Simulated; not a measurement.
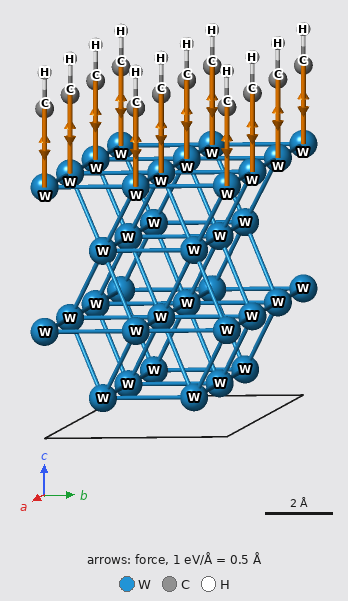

Starting geometry of a slab of composition HW$_{4}$C (cut from the Im-3m phase) with the computed forces as orange arrows. A ball-and-stick model of the 3 × 2 repeat of the cell, outlined in the plane, without the vacuum, seen slightly off an axis.

Case: CH put at a top W site. The slab is the (1 1 0) face of W with CH on it. 2 atoms are held fixed.

Theory: DFT PBEsol, scalar-relativistic, plane waves, PAW. (plane-wave cutoff 420 eV; k-point mesh 11 × 11 × 1; occupations gaussian; smearing width 0.1 eV; no spin polarisation; dipole correction; atoms relaxed in a fixed cell; force threshold 0.03 eV/Å; at most 70 steps)

Q: Is this structure relaxed? If not, where do the atoms go?

A: It isn't relaxed: the largest force vector, on a W atom, is 3.35 eV/Å. The final displacements follow the starting forces only in part (cosine between the two patterns 0.59). The largest moves, 0.38 Å, are those of C and H atoms. Largest moves by element: C 0.38 Å, H 0.38 Å, W 0.11 Å. The cell stays as it was. Some distances before and after: C–W 2.380 → 1.888 Å, W–W 2.666 → 2.768 Å, W–W 3.097 → 3.186 Å, W–W 2.733 → 2.723 Å. The energy falls by 1.183 eV per cell of the calculation in 4 accepted moves (6 points after the start). The largest force component left free by the constraints goes from 3.3 to 0.025 eV/Å. The line search rejected the trial step at point 2 of the run, counted from 0. 1 step only repeated the SCF at the same geometry. Cost: 2.3 min on 1 thread of AMD EPYC 7R43 64-Core Processor (Zen 3) (shared host), peak memory 0.56 GiB.

Limits of the set-up: the periodic images lie only 2.7 Å apart, so the values are limited by the cell's size.
